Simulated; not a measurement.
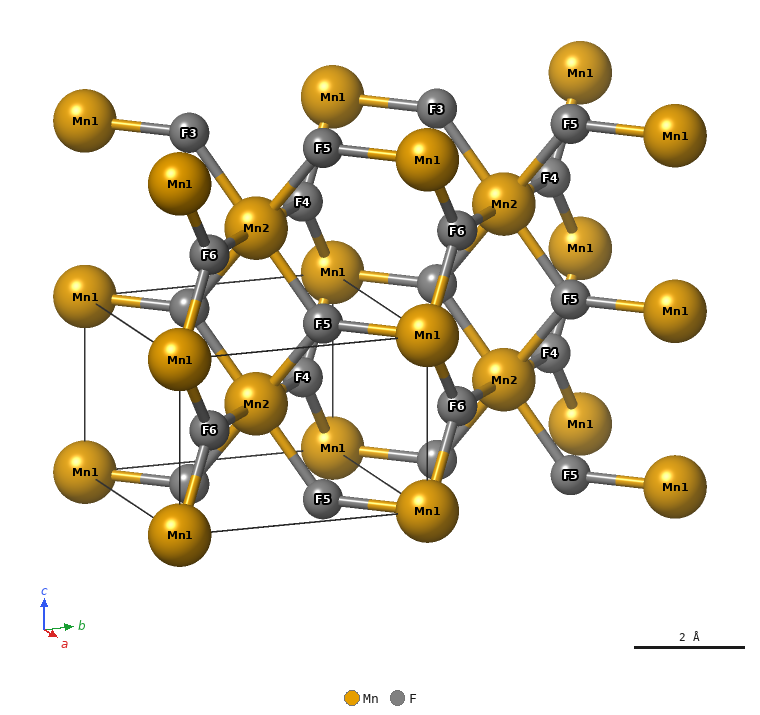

The structure as given in the input (ball-and-stick view of the cell of the calculation, repeated 1 × 2 × 2, seen slightly off an axis; atoms are numbered from 1 in the order of the input). An atom can appear more than once, as a periodic image.

# Single-point calculation, with input and output: MnF₂

System: MnF₂ (P4₂/mnm, 6 atoms in the cell).
Method: DFT, PBE, plane waves, PAW, Ueff = 3.9 eV on Mn d, spin-polarised.

The structure derives from an entry of the Crystallography Open Database. Some settings of this run were made unusual or wrong on purpose. Figures and captions count atoms from 1; the log counts them from 0 in places.

**The input**
```yaml
crystal:
  lattice:
    - [4.860082671891, 0.0, 0.0]
    - [0.0, 4.860082671891, 0.0]
    - [0.0, 0.0, 3.328063372871]
  atoms:
    - { symbol: Mn, position: [2.5955239085e-20, 1.112367389357e-20, 0.0], spin: 5.0 }
    - { symbol: Mn, position: [0.5, 0.5, 0.5], spin: 5.0 }
    - { symbol: F, position: [0.3046524824909, 0.3046524824909, 0.0] }
    - { symbol: F, position: [0.1953475175091, 0.8046524824909, 0.5] }
    - { symbol: F, position: [0.6953475175091, 0.6953475175091, 0.0] }
    - { symbol: F, position: [0.8046524824909, 0.1953475175091, 0.5] }
basis:
  ecutwfc: 420
  ecutrho_ratio: 4
kpoints:
  mp_grid: { grid: [6, 6, 8] }
hamiltonian:
  xc: pbe
  hubbard: { sites: [{ species: Mn, l: d, u_eff: 3.9 }] }
scf:
  occupations: { method: gaussian, width: 0.05 }
  convergence: { dr2_threshold: 1.0e-16 }
  max_iter: 50
output:
  forces: true
  stress: true
magnetization:
  spin_polarized: true
```

Run on 4 threads of Arm Neoverse V2, 24 GiB of memory available, shared host.

Run as:
```bash
dft run input.yaml --threads 4 --pin off --max-ram 8192MiB --backend cpu --events-out ev --progress --plain --runs-dir out
```

**The program's output**
```
Mn: projections on atomic orbitals take those of the free atom [Ne] 3s2 3p6 3d5 4s2, of charge +0.00 (hamiltonian.pseudopotentials.projection_atoms); the dataset's partial waves leave at most 9.0e-7 of an orbital's norm unspanned inside its sphere
F: projections on atomic orbitals take those of the free atom [He] 2s2 2p5, of charge +0.00 (hamiltonian.pseudopotentials.projection_atoms); the dataset's partial waves leave at most 1.6e-8 of an orbital's norm unspanned inside its sphere
Engine: dft, aarch64-unknown-linux-gnu
Pseudopotentials: kind: paw
Pseudopotential: Mn, paw, valence charge 15, recommended cutoff 420 eV (normal), Mn.paw
Pseudopotential: F, paw, valence charge 7, recommended cutoff 420 eV (normal), F.paw
Functional definition: PBE
  parameter kappa = 0.804
  parameter beta = 0.06672455060314922
  exchange = pbe_x(kappa = kappa, mu = beta*pi^2/3)
  correlation = pbe_c(beta = beta)
Crystal: 6 atoms, lattice volume = 78.610 Å³
Basis set: ecut = 420 eV, 1511 PW (Γ), exchange–correlation on 72×72×48 points (8 copies of the dense FFT grid, shifted against one another)
Bands: 41, of which v1, the nominal top of the filled ones, is band 29 counted from 1 (28 counted from 0)
Symmetry: 16 space group operations
Space group: P42/mnm (ITA 136), of the structure as read, at distance tolerance 4.3e-5 Å
Magnetic group: BNS 136.495 (UNI 1155), of the structure as read, at distance tolerance 4.3e-5 Å
k-points: 50 of 288
Non-local potential: Mn, projectors of the file, l = 0: 3, l = 1: 2, l = 2: 3, l = 3: 1
Non-local potential: F, projectors of the file, l = 0: 2, l = 1: 2, l = 2: 1
PAW form: soft (Blöchl's): semilocal exchange-correlation on the pseudo side does not see the compensation charge
PAW one-centre angular grid: Mn, 590 points (default); XC on 64 Gauss nodes
PAW one-centre angular grid: F, 110 points (default); XC on 64 Gauss nodes
Initial density: superposition of atomic densities (chi_scale 0.1, normalization cell, long waves kept (reshape's long-wave potential 0.01 eV rms))
Starting moments: Σ|m| = 10 μB on 2 of 6 sites
Initial wavefunctions: pseudopotential atomic-orbital guess
Functional: x = pbe(κ = 0.804, μ = 0.2195149727645171), c = pbe(β = 0.06672455060314922)
SCF iter   1: F=—  HF=-11051.193879 eV  |F-HF|=—  |Δ(HF+E_count)|=         —  Δρ=4.96e-1 (↑1.94e-1 ↓4.96e-1)  dr2=3.41e2  dr2_m=2.25e1  M=4.764 μB ∫|m|=4.764 μB  β_m=0.30  ethr=3.10e-3  ⟨swp⟩=6.0  Hψ=15464  notcnv=0  defer=6
preconditioner: auto → Kerker (q_TF=auto, 2.593 Å⁻¹)  [metal: Δε(μ)=0.004 eV  Ē_g=13.611 eV  σ=0.050 eV  W_gap=0.05  n_scr=22 (ndim 8)  ℏωp=27.1 eV  f_vac=0.062  D(μ)=15.31/eV (n_scr^D=274)]
spin=Collinear: Kerker preconditioning applied to the charge; magnetization (m = ρ↑ − ρ↓) channel mixes plain (no charge-response kernel on spin).
SCF iter   2: F=—  HF=-11033.339443 eV  |F-HF|=—  |Δ(HF+E_count)|=    1.79e1  Δρ=9.67e-2 (↑7.88e-2 ↓9.67e-2)  dr2=8.27e0  dr2_m=1.76e0  M=10.000 μB ∫|m|=10.000 μB  β_m=1.00  ethr=3.10e-3  ⟨swp⟩=4.0  Hψ=10842  notcnv=0  defer=382
preconditioner: auto → Resta (q_TF=auto, 2.593 Å⁻¹)  ε∞=3.9  [insulator: Δε(μ)=2.452 eV  Ē_g=15.980 eV  σ=0.050 eV  W_gap=1.00  n_scr=22 (ndim 8)  ℏωp=27.1 eV  f_vac=0.037  D(μ)=0.00/eV (n_scr^D=0)  ε∞_Penn≈3.9]
spin=Collinear: Resta preconditioning applied to the charge; magnetization (m = ρ↑ − ρ↓) channel mixes plain (no charge-response kernel on spin).
SCF iter   3: F=—  HF=-11031.860513 eV  |F-HF|=—  |Δ(HF+E_count)|=    1.48e0  Δρ=3.96e-2 (↑3.96e-2 ↓3.72e-2)  dr2=2.30e0  dr2_m=1.78e-2  M=10.000 μB ∫|m|=10.000 μB  β_m=1.00  ethr=3.10e-3  ⟨swp⟩=3.0  Hψ=8484  notcnv=0  defer=381
SCF iter   4: F=—  HF=-11032.276168 eV  |F-HF|=—  |Δ(HF+E_count)|=   4.16e-1  Δρ=1.33e-2 (↑1.33e-2 ↓1.28e-2)  dr2=2.49e-1  dr2_m=2.14e-2  M=10.000 μB ∫|m|=10.000 μB  β_m=0.30  ethr=3.10e-3  ⟨swp⟩=2.6  Hψ=9087  notcnv=0  defer=392
Mixer restart at iter 4: flushing history
spin-set hold released at iteration 4 (site moments contracting): the magnetisation degrees of freedom join the quasi-Newton model from the next iteration; the mixer history was flushed
SCF iter   5: F=—  HF=-11032.637977 eV  |F-HF|=—  |Δ(HF+E_count)|=   3.62e-1  Δρ=7.98e-3 (↑7.51e-3 ↓7.98e-3)  dr2=9.43e-2  dr2_m=8.64e-3  M=10.000 μB ∫|m|=10.001 μB  β_m=0.61  ethr=4.30e-4  ⟨swp⟩=2.2  Hψ=5765  notcnv=0  defer=385
SCF iter   6: F=—  HF=-11033.060031 eV  |F-HF|=—  |Δ(HF+E_count)|=   4.22e-1  Δρ=3.82e-3 (↑3.82e-3 ↓3.47e-3)  dr2=2.06e-2  dr2_m=1.00e-3  M=10.000 μB ∫|m|=10.001 μB  β_m=0.59  ethr=1.63e-4  ⟨swp⟩=2.5  Hψ=8030  notcnv=0  defer=385
SCF iter   7: F=—  HF=-11033.066570 eV  |F-HF|=—  |Δ(HF+E_count)|=   6.54e-3  Δρ=9.45e-4 (↑8.45e-4 ↓9.45e-4)  dr2=2.44e-3  dr2_m=4.30e-5  M=10.000 μB ∫|m|=10.001 μB  β_m=0.80  ethr=3.55e-5  ⟨swp⟩=2.1  Hψ=6847  notcnv=0  defer=385
SCF iter   8: F=—  HF=-11033.069109 eV  |F-HF|=—  |Δ(HF+E_count)|=   2.54e-3  Δρ=1.92e-4 (↑1.92e-4 ↓1.84e-4)  dr2=1.73e-4  dr2_m=1.59e-6  M=10.000 μB ∫|m|=10.001 μB  β_m=0.90  ethr=4.21e-6  ⟨swp⟩=2.0  Hψ=6202  notcnv=0  defer=386
SCF iter   9: F=—  HF=-11033.069348 eV  |F-HF|=—  |Δ(HF+E_count)|=   2.40e-4  Δρ=5.67e-5 (↑4.99e-5 ↓5.67e-5)  dr2=1.15e-5  dr2_m=4.71e-8  M=10.000 μB ∫|m|=10.000 μB  β_m=0.95  ethr=2.98e-7  ⟨swp⟩=2.1  Hψ=5573  notcnv=0  defer=386
SCF iter  10: F=—  HF=-11033.069359 eV  |F-HF|=—  |Δ(HF+E_count)|=   1.06e-5  Δρ=6.33e-5 (↑6.33e-5 ↓2.58e-5)  dr2=2.49e-6  dr2_m=5.55e-7  M=10.000 μB ∫|m|=10.000 μB  β_m=0.79  ethr=1.98e-8  ⟨swp⟩=2.0  Hψ=6414  notcnv=0  defer=386
SCF iter  11: F=—  HF=-11033.069358 eV  |F-HF|=—  |Δ(HF+E_count)|=   8.10e-7  Δρ=1.27e-5 (↑1.27e-5 ↓7.14e-6)  dr2=1.55e-7  dr2_m=2.75e-8  M=10.000 μB ∫|m|=10.000 μB  β_m=0.90  ethr=4.29e-9  ⟨swp⟩=2.0  Hψ=6682  notcnv=0  defer=386
SCF iter  12: F=—  HF=-11033.069358 eV  |F-HF|=—  |Δ(HF+E_count)|=   2.51e-7  Δρ=1.87e-6 (↑1.87e-6 ↓1.69e-6)  dr2=1.00e-8  dr2_m=3.16e-10  M=10.000 μB ∫|m|=10.000 μB  β_m=0.95  ethr=2.67e-10  ⟨swp⟩=2.0  Hψ=5406  notcnv=0  defer=386
SCF iter  13: F=—  HF=-11033.069358 eV  |F-HF|=—  |Δ(HF+E_count)|=   2.04e-8  Δρ=5.74e-7 (↑5.74e-7 ↓2.81e-7)  dr2=3.20e-10  dr2_m=2.75e-11  M=10.000 μB ∫|m|=10.000 μB  β_m=0.97  ethr=1.73e-11  ⟨swp⟩=2.0  Hψ=5627  notcnv=0  defer=386
SCF iter  14: F=—  HF=-11033.069358 eV  |F-HF|=—  |Δ(HF+E_count)|=  2.82e-10  Δρ=5.10e-8 (↑5.10e-8 ↓5.05e-8)  dr2=5.87e-12  dr2_m=4.24e-14  M=10.000 μB ∫|m|=10.000 μB  β_m=0.99  ethr=5.51e-13 (applied; sched 1.00e-12)  ⟨swp⟩=2.0  Hψ=6282  notcnv=0  defer=386
SCF iter  15: F=—  HF=-11033.069358 eV  |F-HF|=—  |Δ(HF+E_count)|=  1.64e-11  Δρ=3.30e-8 (↑3.30e-8 ↓2.95e-8)  dr2=1.53e-12  dr2_m=9.98e-15  M=10.000 μB ∫|m|=10.000 μB  β_m=0.95  ethr=1.01e-14 (applied; sched 1.00e-12)  ⟨swp⟩=2.0  Hψ=5799  notcnv=0  defer=386
SCF iter  16: F=—  HF=-11033.069358 eV  |F-HF|=—  |Δ(HF+E_count)|=    0.00e0  Δρ=2.75e-9 (↑2.75e-9 ↓2.04e-9)  dr2=7.83e-15  dr2_m=6.47e-16  M=10.000 μB ∫|m|=10.000 μB  β_m=0.98  ethr=2.64e-15 (applied; sched 1.00e-12)  ⟨swp⟩=2.0  Hψ=5595  notcnv=0  defer=386
SCF iter  17: F=—  HF=-11033.069358 eV  |F-HF|=—  |Δ(HF+E_count)|=    0.00e0  Δρ=2.92e-10 (↑2.92e-10 ↓2.75e-10)  dr2=1.35e-16  dr2_m=4.06e-18  M=10.000 μB ∫|m|=10.000 μB  β_m=0.99  ethr=1.35e-17 (applied; sched 1.00e-12)  ⟨swp⟩=2.0  Hψ=6614  notcnv=0  defer=386
SCF iter  18: F=-11033.069358 eV  HF=-11033.069358 eV  |F-HF|=0.00e0  |Δ(HF+E_count)|=    0.00e0  Δρ=3.26e-11 (↑3.26e-11 ↓3.22e-11)  dr2=1.55e-18  dr2_m=1.39e-19  M=10.000 μB ∫|m|=10.000 μB  ethr=1.00e-12  ⟨swp⟩=2.0  Hψ=7300  notcnv=0
SCF 1 converged in 18 iterations: F = -11033.069358 eV  dr2 = 1.55e-18
  greatest PAW one-centre occupation: 1.004 electrons in one spin orbital (limit 2), on the Mn atom at site 1 (counted from 0), in its partial waves of l = 1
```

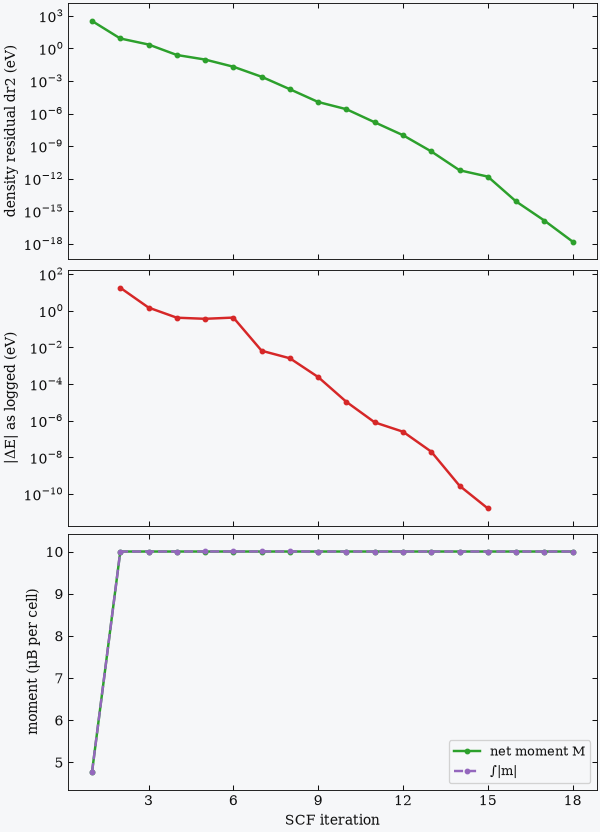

Convergence of the self-consistent field: density residual dr2, size of the energy change and magnetic moment against the SCF iteration. The residual falls at every step. The net moment goes from 4.8 to 10.0 μB per cell.

```
WARN: an SCF from antiferromagnetic starting moments (-5.00, 5.00, 0.00, 0.00, 0.00, 0.00 Bohr magnetons, atom by atom) was not made, by what the run has read of turns of its moments that order reads lower: the deck asks for what bars it, or types moments that do (magnetization.spin_polarized, in the input reference, names some of the keys), or the run goes by scf.lower_state_search: light, the default, which as a rule tries one only behind a close that has lost an order of both signs, or on which an open d or half-filled 4f shell of a PAW file has lost a moment that was set nearer to Hund's than to what is left; or, under a Hubbard U, one that names an f shell that the input leaves bare beside given moments, or a larger moment for a shell of low spin that is given one. standard, with a start from the atoms, tries one behind each close (in a relaxation, ahead of its steps or at their end). To set out from that order, type those moments (crystal.atoms[].spin; where shells were raised to Hund's moment, beside crystal.symmetry.detect: false) under scf.lower_state_search: light. The bands of the close that named these starting moments, or of the one ahead of a search that led to it (under cold or Methfessel-Paxton smearing those of the Gaussian ahead of it) read a cost of -41.02 meV for the turn to them, carried on from a small turn (-41.02 by the pairs of d shells alone)
SCF converged after 18 iterations
Magnetization: 10.0000 μB (34.0000 up, 24.0000 down)
Absolute magnetization: 10.0005 μB (∫|ρ↑−ρ↓|)
Spin contamination: 0.0074 ħ² per cell (⟨S²⟩ above its minimum at these occupations)
Per-site moments (μB) at R_I (Å): [(4.2267120451112214, 0.8637485452408522), (4.226712045111226, 0.8637485452408524), (0.07146660785467962, 0.8637485452408522), (0.07146660785467954, 0.8637485452408524), (0.07146660785467948, 0.8637485452408526), (0.07146660785467981, 0.8637485452408524)]
Free energy (F): -11033.069358 eV
Harris-Foulkes:  -11033.069358 eV  (|F-HF|=0.00e0)
Internal energy: -11033.069358 eV  (E = F + TS)
E sigma→0 (E₀):  -11033.069358 eV
Fermi energy:    7.262192 eV
--- Per-component energies (eV) ---
  E_band       = -836.218163
  E_kinetic    = 1422.059482
  E_local      = -7218.935637  (includes V_loc(G=0)·N_el)
  E_nonlocal   = 808.275375
  E_hartree    = 2875.383713
  E_xc         = -538.563722
  E_vxc        = -689.199666  (∫ρ·V_xc dr)
  E_hubbard    = 0.774043  (on-site DFT+U / exact-exchange correction)
  E_vhub       = -18.671505  (the Hubbard potential's part of the band-sum identity)
  E_paw        = -3421.688912  (= ΣΔE_a)
  E_vpaw       = -890.521832  (= ΣTr[D̂ρ^β])
  E_aug_tail   = 0.008193  (compensation charges beyond the density's cutoff)
  E_ewald      = -4960.381895
  E_smearing   = -0.000000  (= −TS)
  E_closure    = 0.000000  (closes the sum)
  Σ components = -11033.069358   (vs F -11033.069358, Δ=0.00e0)
--- Forces (eV/Å), atoms counted from 1 ---
  atom   1  Mn     0.00000000    -0.00000000     0.00000000
  atom   2  Mn     0.00000000     0.00000000     0.00000000
  atom   3  F      0.00563608     0.00563608     0.00000000
  atom   4  F     -0.00563608     0.00563608     0.00000000
  atom   5  F     -0.00563608    -0.00563608     0.00000000
  atom   6  F      0.00563608    -0.00563608     0.00000000
  max |Σ_I F_I| component: 1.73e-18 eV/Å
--- Stress (GPa, compression-positive) ---
        5.692539       0.000000       0.000000
        0.000000       5.692539       0.000000
        0.000000       0.000000       5.728272
  P = ⅓ Tr σ = 5.7044 GPa (57.044 kbar)
Occupation matrices written to [file]
```

**Outcome**

```tsv
quantity	value
outcome	converged
space group (tolerance 0.01 Å)	P4₂/mnm (136)
electrons treated	58
free energy	−11033.0694 eV
Fermi energy	7.262 eV
net moment of the cell	10.00 μB
integrated absolute moment	10.00 μB
pressure	5.70 GPa
largest force (length of the vector)	0.008 eV/Å
wall time	8.4 s (CPU time 31 s)
peak memory	0.6 GiB
```

**Remarks**

A setting was made wrong on purpose: an extremely tight threshold (`scf.convergence.dr2_threshold`). The threshold was met all the same, at the cost of more iterations. The electronic state found may not be the lowest one. The program warns: another magnetic order may lie lower.
